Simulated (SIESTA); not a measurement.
# SnO2: 7 runs along one coordinate

System: SnO2 (R-3m, 3 atoms in the cell).
Method: Kohn-Sham DFT of a periodic cell, LDA, PseudoDojo 0.4 standard, converted to PSML, no spin polarisation (SIESTA 5.4.2).

The 7 runs differ only in the geometry, by an even scaling of the cell at fixed fractional positions. The structure derives from a Materials Project entry.

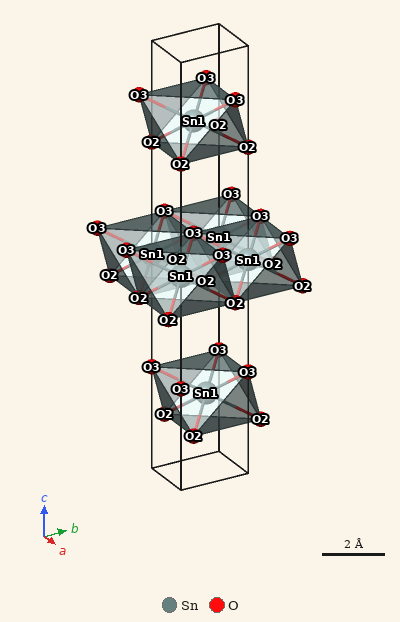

Figure 1. The structure of run 4 (polyhedral view of the cell 3 times as large as that of the calculation, set on its symmetry axes, seen slightly off an axis; polyhedra are completed across the faces of the cell; atoms are numbered from 1 in the order of the input). An atom can appear more than once, as a periodic image.

**Input of run 4**
```
SystemName                      SnO2
SystemLabel                     SnO2
NumberOfSpecies                 2
NumberOfAtoms                   3
%block ChemicalSpeciesLabel
  1  50 Sn
  2   8 O
%endblock ChemicalSpeciesLabel

LatticeConstant                 1.0 Ang
%block LatticeVectors
     1.6170930752     0.9336291223     4.8005925840
    -1.6170930752     0.9336291223     4.8005925840
     0.0000000000    -1.8672582446     4.8005925840
%endblock LatticeVectors
AtomicCoordinatesFormat         Fractional
%block AtomicCoordinatesAndAtomicSpecies
     0.5000000000     0.5000000000     0.5000000000  1  Sn
     0.7628300000     0.7628300000     0.7628300000  2  O
     0.2371700000     0.2371700000     0.2371700000  2  O
%endblock AtomicCoordinatesAndAtomicSpecies

%block kgrid.MonkhorstPack
   10   0   0  0.0
    0  10   0  0.0
    0   0  10  0.0
%endblock kgrid.MonkhorstPack
XC.Functional                   LDA
XC.Authors                      PW92
PAO.BasisSize                   DZP
PAO.EnergyShift                 0.003 Ry
Mesh.Cutoff                     800 Ry
OccupationFunction              FD
ElectronicTemperature           0.05 eV
MaxSCFIterations                120
SCF.MustConverge                false
SCF.Mixer.Method                Pulay
SCF.Mixer.Weight                0.25
SCF.Mixer.History               8
SCF.DM.Tolerance                5.0e-05
SCF.H.Tolerance                 1.0e-03 eV
WriteForces                     true
Charge.Mulliken                 end
BandLinesScale                  ReciprocalLatticeVectors
%block BandLines
    1    0.000000   0.000000   0.000000  \Gamma
   12    0.500000   0.000000   0.000000  L
    8    0.500000   0.191882  -0.191882  B1
    1    0.808118   0.500000   0.191882  B
   13    0.500000   0.500000   0.500000  Z
    7    0.000000   0.000000   0.000000  \Gamma
   15    0.345941   0.000000  -0.345941  X
    1    0.654059   0.345941   0.000000  Q
    6    0.500000   0.500000   0.000000  F
    3    0.654059   0.654059   0.191882  P1
   11    0.500000   0.500000   0.500000  Z
    1    0.500000   0.000000   0.000000  L
    5    0.808118   0.345941   0.345941  P
%endblock BandLines
%block PAO.Basis
  Sn 4
  n=5 0 2
    6.393 0.000
  n=5 1 2
    8.565 0.000
  n=4 2 2
    3.767 0.000
  n=5 2 1
    8.565
%endblock PAO.Basis
```

Command:
```bash
siesta SnO2.fdf > SnO2.out 2>&1
```

Lattice vectors (Å) and fractional positions of run 4:
```
   1.617093    0.933629    4.800593
  -1.617093    0.933629    4.800593
   0.000000   -1.867258    4.800593
Sn  0.500000  0.500000  0.500000
O   0.762830  0.762830  0.762830
O   0.237170  0.237170  0.237170
```

Run 3 has the same physical settings and fractional positions; its lattice vectors (Å) are:
```
   1.606240    0.927363    4.768373
  -1.606240    0.927363    4.768373
   0.000000   -1.854726    4.768373
```

**Results, with one run withheld**

```tsv
run	volume per atom (Å³)	free energy per atom, from the lowest run given (meV)	pressure (GPa)	gap on the mesh (eV)
1	13.626	6.90	5.75	2.14
2	13.916	0.00	1.96	1.98
3	14.206	?	?	?
4	14.496	4.91	−4.42	1.70
5	14.785	15.38	−7.07	1.58
6	15.075	30.35	−9.42	1.47
7	15.365	49.31	−11.50	1.36
```

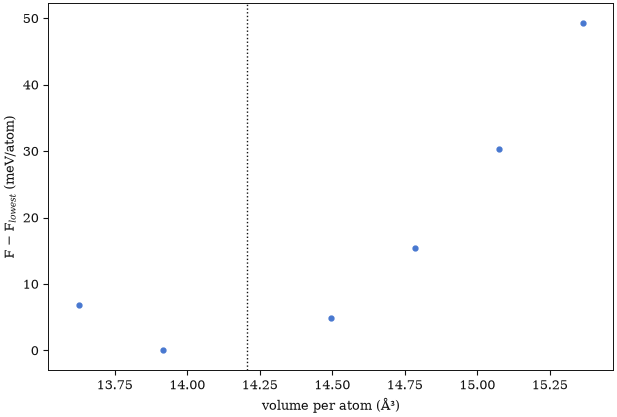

Figure 2. Free energy per atom of the runs given; the dotted line marks run 3.

Fit the runs given and predict run 3.

A cubic polynomial in V^(−2/3) (the Birch–Murnaghan form), fitted to the 6 runs given, misses them by at most 0.03 meV per atom. With x = V^(−2/3) − 0.16800 Å⁻², it reads F = 5.6875 − 3792.1 x + 5.3248e+05 x² + 1.4726e+06 x³ (meV per atom). At run 3 it gives −0.42 meV per atom, and the run itself gives −0.43. The slope of the fit gives a pressure −dF/dV of −1.43 GPa there, and the run prints −1.42 GPa. The fit has its minimum at 14.079 Å³ per atom, where V d²F/dV² gives 163 GPa. Cell shape and fractional positions are held, so this is the stiffness under even scaling; the relaxed bulk modulus wasn't computed and can be far lower in a crystal of layers, chains or molecules like this one. The gap on the mesh goes, without turning, from 2.14 eV in run 1 to 1.36 eV in run 7; run 3 has 1.84 eV. These are gaps of this functional on this mesh, which can miss the band edges; they aren't the measured gap.

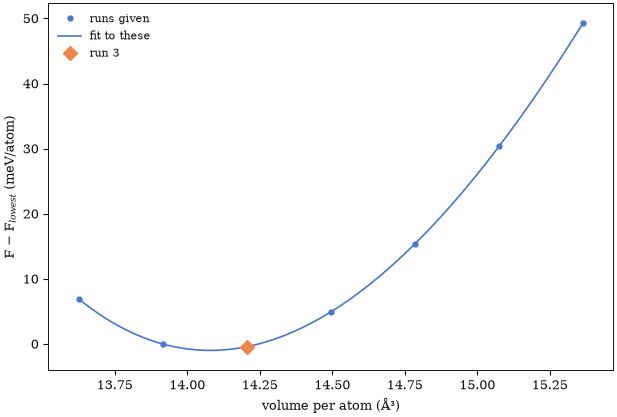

Figure 3. The fit and the withheld run.

**Some lines of the output (run 3)**
```
[...]
outcell: Cell volume (Ang**3)        :     42.6169
stepf: Fermi-Dirac step function
siesta: Etot    =     -3031.237334
siesta: FreeEng =     -3031.237334
        iscf     Eharris(eV)        E_KS(eV)     FreeEng(eV)     dDmax    Ef(eV) dHmax(eV)
siesta: E_KS(eV) =            -3035.7486
siesta: E_KS - E_eggbox =     -3035.7486
siesta: Etot    =     -3035.748638
siesta: FreeEng =     -3035.748638
siesta:         Fermi =      -6.870276
siesta: Cell volume =         42.616873 Ang**3
    Orbital volume contribution        =           2.005090 eV
```

Notes: Points of doubt noted for this run: mulliken charges mean little with such far-reaching orbitals. With a small basis of atomic orbitals these values can differ much from converged plane-wave results.

Wall time of the runs with 3 atoms in the input: LDA single point (6 runs), 2.3 to 2.8 min each; LDA band structure, 2.5 min. They ran on one thread of Arm Neoverse V2. This isn't a like-for-like benchmark. The hosts were shared with other jobs.
